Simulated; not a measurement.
Geometry relaxation, with input and output: Ta23N24 (part 1 of 5)

- system: Ta23N24 (defect cell, 47 atoms in the cell)
- method: DFT PBE, scalar-relativistic, plane waves, PAW, spin-polarised

The structure derives from an entry of the Crystallography Open Database. The run did not end well.

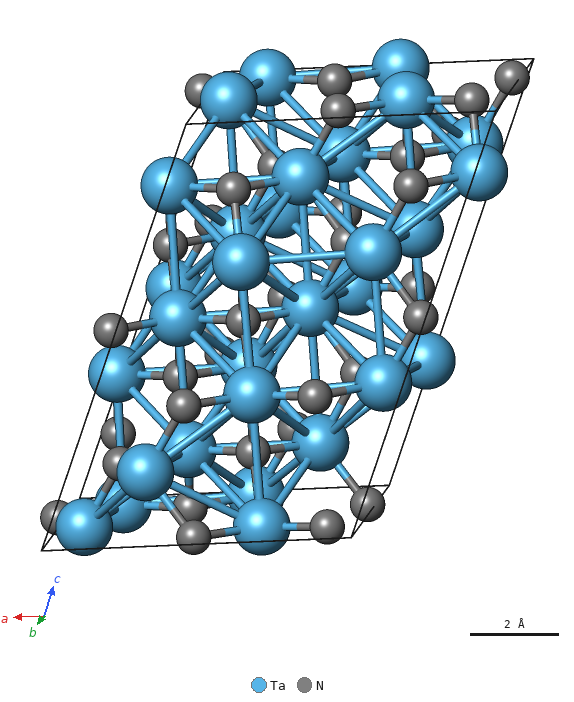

Fig. 1: The input geometry (ball-and-stick view of the cell of the calculation, seen at an oblique angle). An atom can appear more than once, as a periodic image.

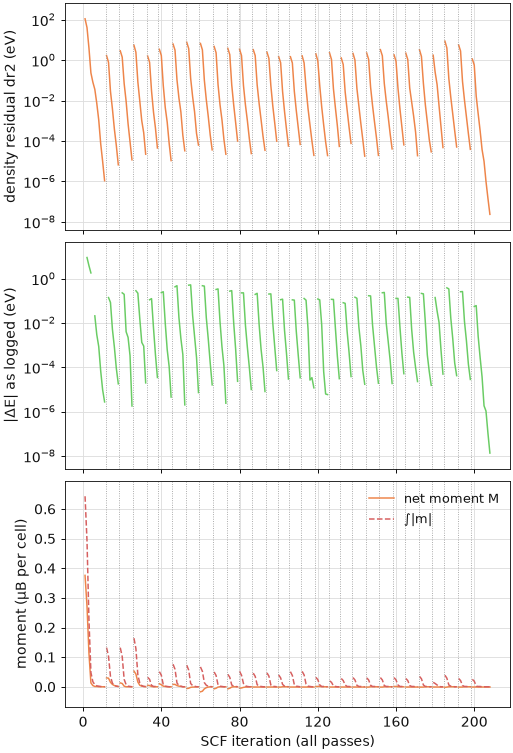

Fig. 2: Convergence of the self-consistent field: density residual dr2, size of the energy change and magnetic moment against the SCF iteration. The dotted lines part the SCF passes of the relaxation: geometry steps, rejected trials and re-solves on a re-selected basis. The 30 passes take 6 to 11 iterations each, 208 in all. The net moment goes from 0.4 to 0.0 μB per cell, and ∫|m| falls to zero.

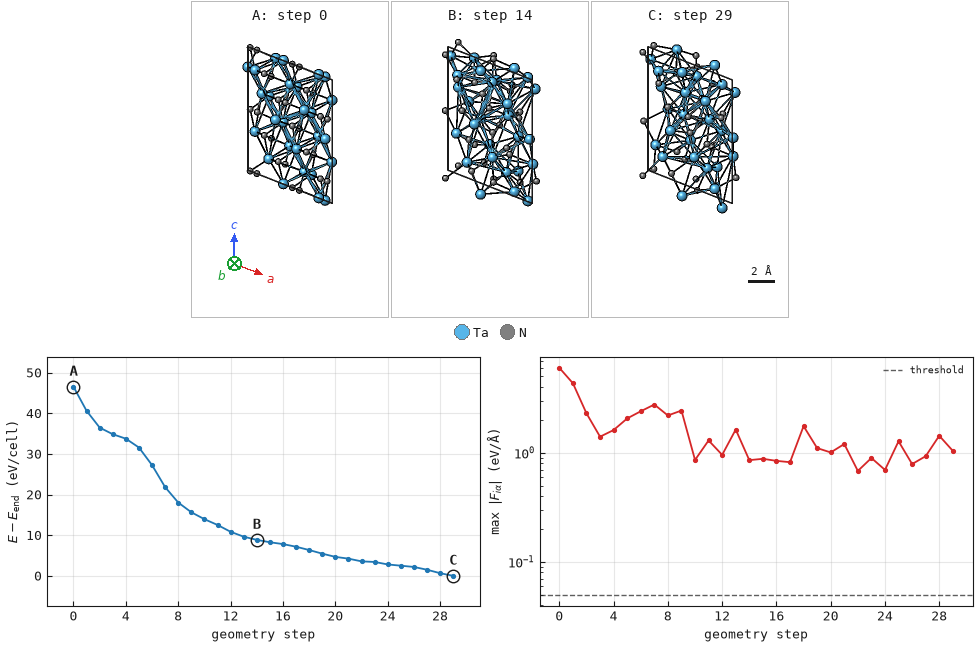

Fig. 3: Frames of the relaxation (ball-and-stick view of the cell of the calculation, along the b axis) above the curves, on which the letters mark them (the first geometry is step 0 here and step 1 in the log).

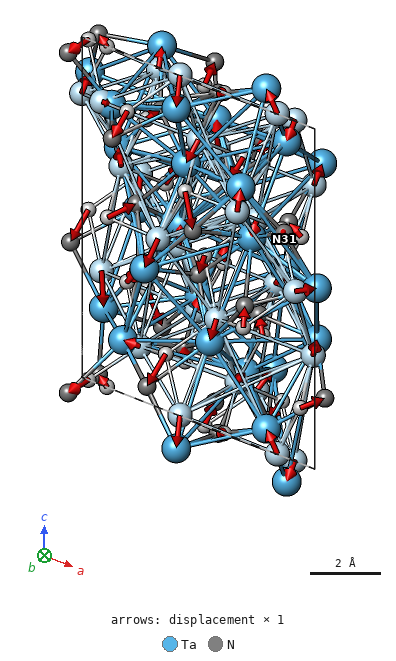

Fig. 4: Start (faint) and end (solid) with the displacements as red arrows, at true length (ball-and-stick view of the cell of the calculation, along the b axis). The relaxation stopped without meeting its thresholds, so the last structure isn't shown to be converged. After 29 geometry steps the energy has fallen by 46.529 eV per cell of the calculation. Largest force component: 6 eV/Å at the start, 1 eV/Å at the end. The largest move is that of N39, 1.18 Å. By element the largest moves are N 1.18 Å, Ta 1.10 Å. The cell doesn't change. Among the contacts that change: Ta23–N30 3.584 → 2.053 Å, Ta11–Ta15 4.343 → 2.818 Å, Ta4–N33 3.594 → 2.069 Å, Ta11–N39 3.583 → 2.059 Å. New near contacts form: Ta10–N35 (3.05 → 2.22 Å), Ta10–Ta14 (4.30 → 3.01 Å), Ta11–N39 (3.58 → 2.06 Å), Ta11–Ta15 (4.34 → 2.82 Å). Near contacts open: Ta18–Ta20 (3.05 → 4.36 Å), Ta5–Ta7 (3.08 → 4.30 Å), Ta9–Ta18 (3.08 → 4.26 Å), Ta9–Ta19 (2.99 → 4.34 Å). Among the angles that change: Ta9–N33–Ta18 107.9° → 174.1°, Ta18–N30–Ta20 111.0° → 176.5°, Ta5–N42–Ta7 111.4° → 176.3°. (Atoms are counted from 1 in the order of the input.)

The input and output of the run follow.

## Input
```yaml
crystal:
  lattice:
    - [-4.575, 2.641377, 4.94]
    - [4.575, -2.641377, 4.94]
    - [4.575, 7.924132, -4.94]
  atoms:
    - { symbol: Ta, position: [0.666666, 0.5, 0.166667] }
    - { symbol: Ta, position: [0.4942463631, 0.8366033491, 0.3303408163] }
    - { symbol: Ta, position: [-0.006374776, 0.3333025059, 0.3329232905] }
    - { symbol: Ta, position: [0.833333, 0.666667, 0.5] }
    - { symbol: Ta, position: [0.3256197733, 0.1599921157, 0.4953364392] }
    - { symbol: Ta, position: [0.166666, 0.5, 0.666667] }
    - { symbol: Ta, position: [0.666666, 0.0, 0.666667] }
    - { symbol: Ta, position: [0.5, 0.333334, 0.833333] }
    - { symbol: Ta, position: [-0.0025369935, 0.8267868058, 0.8346880435] }
    - { symbol: Ta, position: [0.8394559209, 0.1650487356, 0.0016652377] }
    - { symbol: Ta, position: [0.327838332, 0.6634948126, -0.005259841] }
    - { symbol: Ta, position: [0.245807206, 0.4088848804, 0.157613456] }
    - { symbol: Ta, position: [0.7524209235, 0.9153785972, 0.1660966087] }
    - { symbol: Ta, position: [0.5773808046, 0.2467151955, 0.3276200702] }
    - { symbol: Ta, position: [0.0827234141, 0.7592772212, 0.3359762462] }
    - { symbol: Ta, position: [0.916667, 0.083333, 0.5] }
    - { symbol: Ta, position: [0.416667, 0.583333, 0.5] }
    - { symbol: Ta, position: [0.25, 0.916666, 0.666667] }
    - { symbol: Ta, position: [0.75, 0.416666, 0.666667] }
    - { symbol: Ta, position: [0.583334, 0.75, 0.833333] }
    - { symbol: Ta, position: [0.083334, 0.25, 0.833333] }
    - { symbol: Ta, position: [0.9141620502, 0.5809008844, 0.0017863853] }
    - { symbol: Ta, position: [0.4203306212, 0.0853912801, 0.0023587069] }
    - { symbol: "N", position: [0.3589374795, 0.1868724695, 0.1657470087], spin: 0.5 }
    - { symbol: "N", position: [0.8594719618, 0.6919965913, 0.1620856195] }
    - { symbol: "N", position: [0.6925, 0.025834, 0.333333] }
    - { symbol: "N", position: [0.1925, 0.525834, 0.333333] }
    - { symbol: "N", position: [0.025833, 0.859167, 0.5] }
    - { symbol: "N", position: [0.525833, 0.359167, 0.5] }
    - { symbol: "N", position: [0.359166, 0.6925, 0.666667] }
    - { symbol: "N", position: [0.859166, 0.1925, 0.666667] }
    - { symbol: "N", position: [0.6925, 0.525834, 0.833333] }
    - { symbol: "N", position: [0.1925, 0.025834, 0.833333] }
    - { symbol: "N", position: [0.025833, 0.359167, 0.0] }
    - { symbol: "N", position: [0.525833, 0.859167, 0.0] }
    - { symbol: "N", position: [0.4425, 0.609166, 0.166667] }
    - { symbol: "N", position: [0.9379201155, 0.1085051968, 0.1629694182], spin: 0.5 }
    - { symbol: "N", position: [0.775834, 0.4425, 0.333333] }
    - { symbol: "N", position: [0.278924626, 0.9434628932, 0.3322883375], spin: 0.5 }
    - { symbol: "N", position: [0.109167, 0.275833, 0.5] }
    - { symbol: "N", position: [0.609167, 0.775833, 0.5] }
    - { symbol: "N", position: [0.4425, 0.109166, 0.666667] }
    - { symbol: "N", position: [0.9425, 0.609166, 0.666667] }
    - { symbol: "N", position: [0.775834, 0.9425, 0.833333] }
    - { symbol: "N", position: [0.275834, 0.4425, 0.833333] }
    - { symbol: "N", position: [0.1056295934, 0.7723711314, 0.0007156343], spin: 0.5 }
    - { symbol: "N", position: [0.609167, 0.275833, 0.0] }
magnetization:
  spin_polarized: true
basis:
  ecutwfc: 420
  fft_grid_basis: typed
kpoints:
  mp_grid: { grid: [2, 2, 2] }
hamiltonian:
  xc: pbe
  pseudopotentials: { kind: paw }
scf:
  occupations: { method: gaussian, width: 0.05 }
output:
  forces: true
  stress: false
  eigenvalues: false
  bader: false
  write_density: false
  volumetric_format: npy
  populations: true
relax:
  adjacent_minimum: "off"
  max_steps: 30
  f_tol: 0.05
```

Launched with:
```bash
dft run input.yaml --threads 8 --pin off --max-ram 16384MiB --backend cpu --events-out ev --progress --plain --runs-dir out
```

## Output
```
settings of this run that can trade accuracy for cost: output.eigenvalues: false. Do not mix this run's numbers with those of runs without the same settings; the input reference describes each key
Engine: dft, aarch64-unknown-linux-gnu
Pseudopotentials: kind: paw
Pseudopotential: Ta, paw, valence charge 13, recommended cutoff 420 eV (normal), Ta.paw
Pseudopotential: N, paw, valence charge 5, recommended cutoff 420 eV (normal), N.paw
Functional definition: PBE
  parameter kappa = 0.804
  parameter beta = 0.06672455060314922
  exchange = pbe_x(kappa = kappa, mu = beta*pi^2/3)
  correlation = pbe_c(beta = beta)
Crystal: 47 atoms, lattice volume = 477.572 Å³
Basis set: ecut = 420 eV, 9363 PW (Γ), exchange–correlation on 100×100×144 points (8 copies of the dense FFT grid, shifted against one another)
Bands: 258, of which v1, the nominal top of the filled ones, is band 210 counted from 1 (209 counted from 0)
Symmetry: 1 space group operations
Space group: P1 (ITA 1), of the structure as read, at distance tolerance 7.8e-5 Å
Magnetic group: BNS 1.1 (UNI 1), of the structure as read, at distance tolerance 7.8e-5 Å
k-points: 8
Non-local potential: Ta, projectors of the file, l = 0: 3, l = 1: 2, l = 2: 2, l = 3: 1
Non-local potential: N, projectors of the file, l = 0: 2, l = 1: 2, l = 2: 1
PAW form: soft (Blöchl's): semilocal exchange-correlation on the pseudo side does not see the compensation charge
PAW one-centre angular grid: Ta, 590 points (default); XC on 64 Gauss nodes
PAW one-centre angular grid: N, 110 points (default); XC on 64 Gauss nodes
Initial density: superposition of atomic densities (chi_scale 0.1, normalization cell, long waves kept (reshape's long-wave potential 0.20 eV rms))
Starting moments: Σ|m| = 2 μB on 4 of 47 sites
Initial wavefunctions: pseudopotential atomic-orbital guess
Functional: x = pbe(κ = 0.804, μ = 0.2195149727645171), c = pbe(β = 0.06672455060314922)
SCF iter   1: F=—  HF=-237633.890049 eV  |F-HF|=—  |Δ(HF+E_count)|=         —  Δρ=6.04e-2 (↑6.04e-2 ↓5.92e-2)  dr2=1.10e2  dr2_m=2.77e-1  M=0.376 μB ∫|m|=0.643 μB  β_m=0.30  ethr=3.10e-3  ⟨swp⟩=7.0  Hψ=16215  notcnv=0  defer=211
Mixer restart at iter 1: flushing history
preconditioner: auto → Kerker (q_TF=auto, 2.669 Å⁻¹)  [metal: Δε(μ)=0.018 eV  Ē_g=10.924 eV  σ=0.050 eV  W_gap=0.20  n_scr=154 (ndim 8)  ℏωp=26.0 eV  f_vac=0.000  D(μ)=25.83/eV (n_scr^D=260)]
spin=Collinear: Kerker preconditioning applied to the charge; magnetization (m = ρ↑ − ρ↓) channel mixes plain (no charge-response kernel on spin).
SCF iter   2: F=—  HF=-237624.854277 eV  |F-HF|=—  |Δ(HF+E_count)|=    9.04e0  Δρ=3.45e-2 (↑3.42e-2 ↓3.45e-2)  dr2=4.04e1  dr2_m=1.75e-1  M=0.272 μB ∫|m|=0.493 μB  β_m=0.49  ethr=3.10e-3  ⟨swp⟩=2.6  Hψ=6838  notcnv=0  defer=606
SCF iter   3: F=—  HF=-237628.711513 eV  |F-HF|=—  |Δ(HF+E_count)|=    3.86e0  Δρ=1.46e-2 (↑1.22e-2 ↓1.46e-2)  dr2=3.92e0  dr2_m=3.40e-2  M=0.113 μB ∫|m|=0.225 μB  β_m=0.74  ethr=3.10e-3  ⟨swp⟩=2.9  Hψ=6284  notcnv=0  defer=606
SCF iter   4: F=—  HF=-237630.529779 eV  |F-HF|=—  |Δ(HF+E_count)|=    1.82e0  Δρ=3.67e-3 (↑3.67e-3 ↓3.52e-3)  dr2=2.32e-1  dr2_m=2.91e-4  M=0.013 μB ∫|m|=0.048 μB  β_m=0.82  ethr=9.37e-4  ⟨swp⟩=3.1  Hψ=6699  notcnv=0  defer=609
SCF iter   5: F=—  HF=-237630.607758 eV  |F-HF|=—  |Δ(HF+E_count)|=         —  Δρ=1.33e-3 (↑1.33e-3 ↓1.32e-3)  dr2=8.06e-2  dr2_m=1.62e-5  M=0.004 μB ∫|m|=0.017 μB  β_m=0.82  ethr=5.55e-5  ⟨swp⟩=2.0  Hψ=5725  notcnv=0  defer=609
SCF iter   6: F=—  HF=-237630.628752 eV  |F-HF|=—  |Δ(HF+E_count)|=   2.10e-2  Δρ=7.52e-4 (↑7.08e-4 ↓7.52e-4)  dr2=3.57e-2  dr2_m=1.17e-5  M=0.001 μB ∫|m|=0.007 μB  β_m=0.91  ethr=1.92e-5  ⟨swp⟩=2.0  Hψ=4210  notcnv=0  defer=609
SCF iter   7: F=—  HF=-237630.631731 eV  |F-HF|=—  |Δ(HF+E_count)|=   2.98e-3  Δρ=3.35e-4 (↑3.25e-4 ↓3.35e-4)  dr2=7.24e-3  dr2_m=3.34e-6  M=0.001 μB ∫|m|=0.003 μB  β_m=0.95  ethr=8.52e-6  ⟨swp⟩=2.0  Hψ=5692  notcnv=0  defer=609
SCF iter   8: F=—  HF=-237630.630869 eV  |F-HF|=—  |Δ(HF+E_count)|=   8.61e-4  Δρ=2.07e-4 (↑2.07e-4 ↓2.02e-4)  dr2=1.09e-3  dr2_m=9.49e-7  M=0.000 μB ∫|m|=0.002 μB  β_m=0.93  ethr=1.73e-6  ⟨swp⟩=2.0  Hψ=5859  notcnv=0  defer=609
SCF iter   9: F=—  HF=-237630.630801 eV  |F-HF|=—  |Δ(HF+E_count)|=   6.84e-5  Δρ=5.67e-5 (↑5.67e-5 ↓5.57e-5)  dr2=7.40e-5  dr2_m=4.26e-8  M=0.000 μB ∫|m|=0.001 μB  β_m=0.97  ethr=2.59e-7  ⟨swp⟩=2.0  Hψ=6006  notcnv=0  defer=609
SCF iter  10: F=—  HF=-237630.630810 eV  |F-HF|=—  |Δ(HF+E_count)|=   9.55e-6  Δρ=1.80e-5 (↑1.77e-5 ↓1.80e-5)  dr2=9.65e-6  dr2_m=6.76e-9  M=0.000 μB ∫|m|=0.000 μB  β_m=0.98  ethr=1.77e-8  ⟨swp⟩=2.0  Hψ=5781  notcnv=0  defer=609
SCF iter  11: F=-237630.630813 eV  HF=-237630.630813 eV  |F-HF|=7.64e-8  |Δ(HF+E_count)|=   2.73e-6  Δρ=6.49e-6 (↑6.49e-6 ↓6.34e-6)  dr2=1.08e-6  dr2_m=1.09e-9  M=0.000 μB ∫|m|=0.000 μB  ethr=2.30e-9  ⟨swp⟩=1.0  Hψ=9909  notcnv=0
WARN: the starting moments were not kept: the SCF closed with an absolute magnetisation of 6.6e-5 μB, where they sum to 2 μB in size (4 sites). That is at most 0.1 of that sum. Measured as dr2_m measures the in/out step, that magnetisation stands 2.1e-10 eV from none, at or under the dr2_threshold of 6.3e-5 eV: it is no larger than a step whose dr2_m would equal this threshold. The system may hold no moment; this SCF shows only that its start led to no more than that. To try another start: raise the starting moments (crystal.atoms[].spin, magnetization.per_species, magnetization.initial_magnetization, or on a non-collinear deck that types none of these the spinor_matrix: blocks that start its atoms; where the total moment is fixed, keep their sum and leave initial_magnetization as it is; typed ones take the place of any that the run laid by itself, positive ones on a crystal's lanthanoids without a Hubbard term where scf.initial_density.shell_occupations: [] is typed) or, if the notice of its spin-set hold's release reads "site moments contracting" or "site moments show no strong build", lengthen the hold (scf.mixing.spin_hold: { on: { confirm: 4 } }). Each may lead to a state that holds a moment. A second SCF, from the converged charge density, with the starting moments and any scf.initial_density.shell_occupations laid on it anew, would have followed, and was not run: the deck does not ask for one (magnetization.retry_lost_moments is false, the default). To let it run, set magnetization.retry_lost_moments: true and run the deck again, where that key's refused combinations let it; where memory then withholds it, that run's warning says so.
SCF 1 converged in 11 iterations: F = -237630.630813 eV  dr2 = 1.08e-6
  greatest PAW one-centre occupation: 1.000 electrons in one spin orbital (limit 2), on the Ta atom at site 9 (counted from 0), in its partial waves of l = 0
relax step   1: F+E_penalty+E_count = -237630.63081309 eV  Δ(F+E_penalty+E_count) = +0.000e0 eV  max|allowed force component| = 5.997e0 eV/Å  Δτ_max = 0.0000 Å  (11 SCF iters, dr2 threshold 6.25e-5 eV, accepted)
Initial density: handed on by an earlier stage of this run
Starting moments: Σ|m| = 2 μB on 4 of 47 sites; this step starts from the density that it was given
Initial wavefunctions: those handed on with the density
iter 1 solved again at ethr=3.96e-4 eV; its pass at ethr=3.10e-3 eV (dr2=1.66e0 eV) is discarded
SCF iter   1: F=—  HF=-237636.782377 eV  |F-HF|=—  |Δ(HF+E_count)|=         —  Δρ=9.40e-3 (↑7.38e-3 ↓9.40e-3)  dr2=1.66e0  dr2_m=3.89e-2  M=0.030 μB ∫|m|=0.132 μB  β_m=0.30  ethr=3.96e-4  ⟨swp⟩=1.4  Hψ=13891  notcnv=0  defer=607
preconditioner: auto → Kerker (q_TF=auto, 2.669 Å⁻¹)  [metal: Δε(μ)=0.026 eV  Ē_g=10.271 eV  σ=0.050 eV  W_gap=0.27  n_scr=154 (ndim 8)  ℏωp=26.0 eV  f_vac=0.000  D(μ)=23.63/eV (n_scr^D=204)]
spin=Collinear: Kerker preconditioning applied to the charge; magnetization (m = ρ↑ − ρ↓) channel mixes plain (no charge-response kernel on spin).
SCF iter   2: F=—  HF=-237636.640942 eV  |F-HF|=—  |Δ(HF+E_count)|=   1.41e-1  Δρ=6.51e-3 (↑4.99e-3 ↓6.51e-3)  dr2=7.72e-1  dr2_m=2.20e-2  M=0.029 μB ∫|m|=0.103 μB  β_m=0.60  ethr=3.96e-4  ⟨swp⟩=1.0  Hψ=4128  notcnv=0  defer=618
SCF iter   3: F=—  HF=-237636.556572 eV  |F-HF|=—  |Δ(HF+E_count)|=   8.44e-2  Δρ=1.17e-3 (↑1.17e-3 ↓1.11e-3)  dr2=2.85e-2  dr2_m=8.31e-4  M=0.015 μB ∫|m|=0.035 μB  β_m=0.70  ethr=1.84e-4  ⟨swp⟩=2.0  Hψ=5283  notcnv=0  defer=630
SCF iter   4: F=—  HF=-237636.561723 eV  |F-HF|=—  |Δ(HF+E_count)|=   5.15e-3  Δρ=4.27e-4 (↑4.27e-4 ↓3.69e-4)  dr2=3.88e-3  dr2_m=2.35e-5  M=0.008 μB ∫|m|=0.012 μB  β_m=0.81  ethr=6.79e-6  ⟨swp⟩=2.1  Hψ=6190  notcnv=0  defer=626
SCF iter   5: F=—  HF=-237636.560913 eV  |F-HF|=—  |Δ(HF+E_count)|=   8.11e-4  Δρ=1.20e-4 (↑1.13e-4 ↓1.20e-4)  dr2=3.85e-4  dr2_m=1.24e-6  M=0.004 μB ∫|m|=0.005 μB  β_m=0.91  ethr=9.25e-7  ⟨swp⟩=2.0  Hψ=5694  notcnv=0  defer=626
SCF iter   6: F=—  HF=-237636.561002 eV  |F-HF|=—  |Δ(HF+E_count)|=   8.88e-5  Δρ=4.90e-5 (↑4.83e-5 ↓4.90e-5)  dr2=5.84e-5  dr2_m=1.72e-7  M=0.002 μB ∫|m|=0.002 μB  β_m=0.95  ethr=9.18e-8  ⟨swp⟩=2.1  Hψ=6028  notcnv=0  defer=624
SCF iter   7: F=-237636.561016 eV  HF=-237636.561020 eV  |F-HF|=3.49e-6  |Δ(HF+E_count)|=   1.79e-5  Δρ=1.70e-5 (↑1.68e-5 ↓1.70e-5)  dr2=6.60e-6  dr2_m=1.65e-8  M=0.001 μB ∫|m|=0.001 μB  ethr=1.39e-8  ⟨swp⟩=2.0  Hψ=11331  notcnv=0
the starting moments were not kept: the SCF closed with an absolute magnetisation of 9.8e-4 μB, where they sum to 2 μB in size (4 sites). That is at most 0.1 of that sum. Measured as dr2_m measures the in/out step, that magnetisation stands 1.3e-8 eV from none, at or under the dr2_threshold of 1.0e-4 eV: it is no larger than a step whose dr2_m would equal this threshold.
SCF 2 converged in 7 iterations: F = -237636.561016 eV  dr2 = 6.60e-6
```

Time and hardware: the run behind this (47 atoms in its input) lasted 12 min of wall time on 8 threads of Arm Neoverse V1, with a peak memory of 4.7 GiB. The host was shared with other jobs. The program was a development build.
